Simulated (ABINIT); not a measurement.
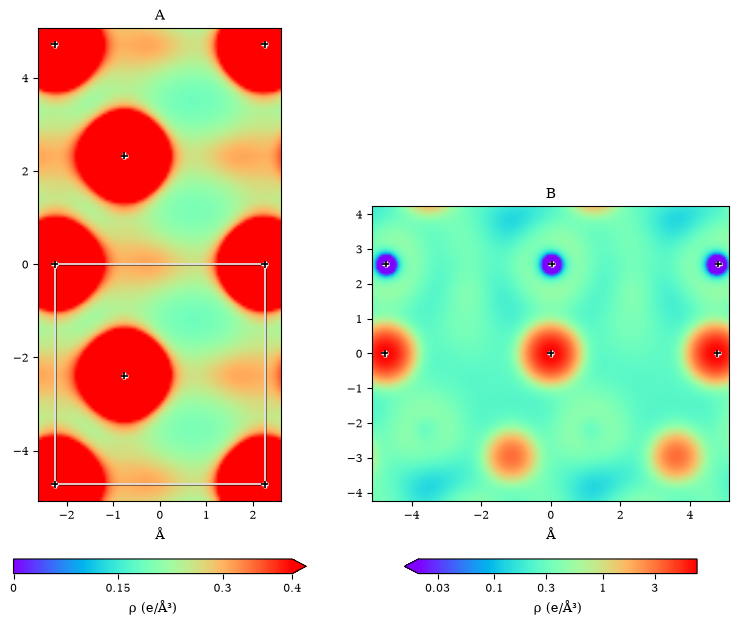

The valence pseudo-density of 2 systems, each on a plane through atoms (crosses mark nuclei in the plane).

The calculation used Kohn-Sham DFT of a periodic cell, PBE, JTH PAW PBE v2.0 (ABINIT 10.8.3).

System 1: TaSi2, the (011) plane of the conventional cell. Space group P1; not relaxed (largest force 1.4 eV/Å); computed pressure about 4 GPa in this cell.

```
CELL_PARAMETERS angstrom
4.78000 0.00000 0.00000
-2.39000 4.13960 0.00000
0.00000 0.00000 6.56400
ATOMIC_POSITIONS crystal
Ta 0.99941 0.49896 0.16585
Ta 0.49042 0.50134 0.83010
Ta 0.50910 0.99530 0.50026
Si 0.34901 0.17613 0.16807
Si 0.17487 0.83739 0.83704
Si 0.82396 0.65499 0.49773
Si 0.65742 0.82806 0.17320
Si 0.84080 0.16120 0.83140
Si 0.16132 0.32866 0.49610
```

System 2: V, the (010) plane of the standardised cell. Space group P-1; a cell that goes back to a database of computed crystals (as listed there, or changed since), not necessarily the ambient phase; spin-polarised.

```yaml
crystal:
  lattice:
    - [3.90644, -2.25538, 0.00000]
    - [1.30215, 2.25538, 0.00000]
    - [0.00000, 0.00000, 4.72334]
  atoms:
    - { symbol: V, position: [0.83665, 0.00000, 0.25298] }
    - { symbol: V, position: [0.33665, 0.50000, 0.25298] }
    - { symbol: V, position: [0.66639, 0.49696, 0.74702] }
    - { symbol: V, position: [0.16639, 0.99696, 0.74702] }
```

> Which map belongs to which system?

Panel A is system 2, V: the plane holds V. V–V (2.77 Å): the density is about 0.24 e/Å³ at the midpoint. Panel B is system 1, TaSi2: the plane holds Ta and Si. Ta–Si (2.57 Å): ρ is about 0.41 e/Å³ halfway.

Run times: of two timed runs behind this (PBE single point; inputs of 2 to 9 atoms), the shorter took 4.1 min of wall time and the longer 6.9 min, on 1 to 4 threads or MPI ranks of Arm Neoverse V2 or Intel Xeon Platinum 8488C (Sapphire Rapids). Launch command of the longer: `mpirun --bind-to none -np 4 abinit run.abi > log 2>&1`. The hosts were shared with other jobs.
